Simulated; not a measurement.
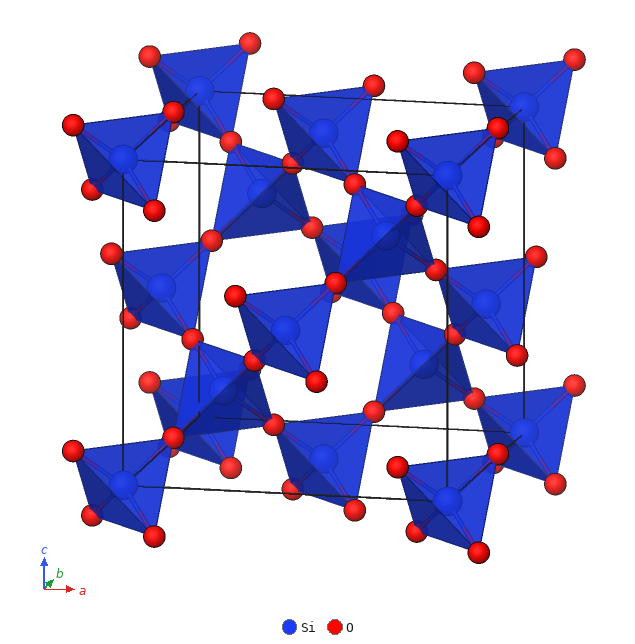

Shown here is a polyhedral view of the crystal, taken slightly off an axis. The edges of the conventional unit cell are marked. Some neighbours outside the box are added.

SiO2, space group Fd-3m (No. 227), a = 7.45 Å, b = 7.45 Å, c = 7.45 Å, α = 90.00°, β = 90.00°, γ = 90.00°.

Calculation details: DFT r2SCAN, scalar-relativistic, plane waves, PAW; an energy cutoff of 500 eV, k-points about 0.24 Å⁻¹ apart, Gaussian smearing of 0.02 eV, no spin polarisation.

> Predict the gap.

An insulator at this level, with a gap of 6.00 eV on the k-mesh (the true edges may lie between mesh points, so the gap can be somewhat smaller).

> State the hydrostatic pressure.

The computed pressure is -3.0 GPa (stretched: it would shrink).

The structure was taken from a structure as deposited in the Crystallography Open Database. The cell was then strained or its atoms displaced on purpose. It went into a calculation with the program.

The r2SCAN single point behind this (6 atoms in its input) needed 3.4 s of wall time on one thread (processor not recorded). The command was `dft run input.yaml --threads 1 --pin off --max-ram 1331MiB --backend cpu --events-out ev --progress --plain --runs-dir out`. The program was a development build.
